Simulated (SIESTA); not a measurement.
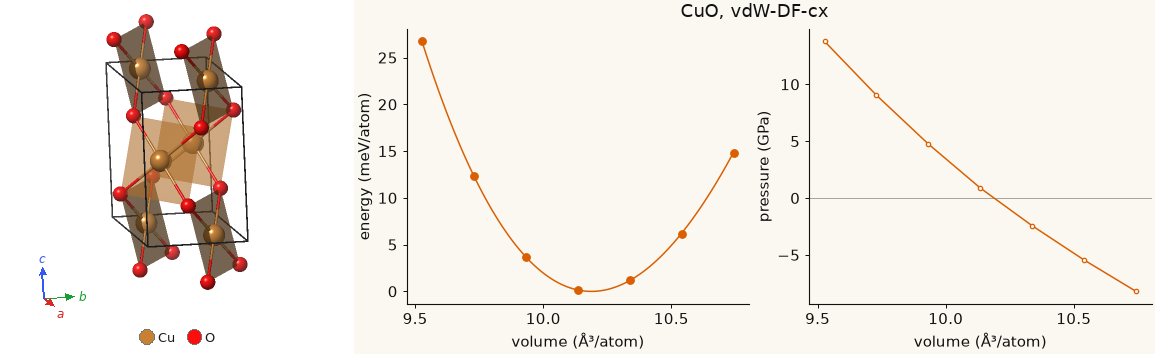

Computed with SIESTA 5.4.2: DFT in numerical atomic orbitals with pseudopotentials, no spin polarisation; energies at scaled volumes of the given cell, shape and fractions fixed, counted from the fit's minimum, third-order Birch-Murnaghan fit. Level: vdW-DF-cx.

- k mesh: 10×10×5
- occupations: Fermi–Dirac
- smearing width: 0.05 eV
- potentials: PseudoDojo 0.4 standard, converted to PSML, two zetas on semicore shells
- program settings: basis DZP, mesh cutoff 800 Ry

Cell as given: a = 2.900 Å, b = 2.900 Å, c = 5.129 Å, α = 97.69°, β = 97.69°, γ = 72.31°; 4 atoms.

Caption: Energy and pressure against volume for CuO, space group C2/c (No. 15). The conventional cell is drawn beside the plot.

A third-order Birch–Murnaghan fit gives V0 = 10.19 Å³/atom, B0 = 175 GPa and B′ = 4.9. The energy is 26.75 meV/atom at volume 9.53 Å³/atom and 14.86 meV/atom at 10.74 Å³/atom; the lowest computed point is at volume 10.13 Å³/atom (0.16 meV/atom), in a single well. The pressure falls from 13.79 GPa at volume 9.53 Å³/atom to −8.20 GPa at 10.74 Å³/atom, and changes sign near 10.19 Å³/atom.

Caveats: mulliken charges mean little with such far-reaching orbitals; short basis over semicore shells; the atomic fractions, and in a volume scan the shape, are frozen while scaling, which makes layered, chain and framework solids too stiff.

Time and hardware: a run of the vdW-DF-cx equation of state behind this (4 atoms in its input) took 8 min of wall time on one thread of Arm Neoverse V2. The host was shared, so the time is rough.
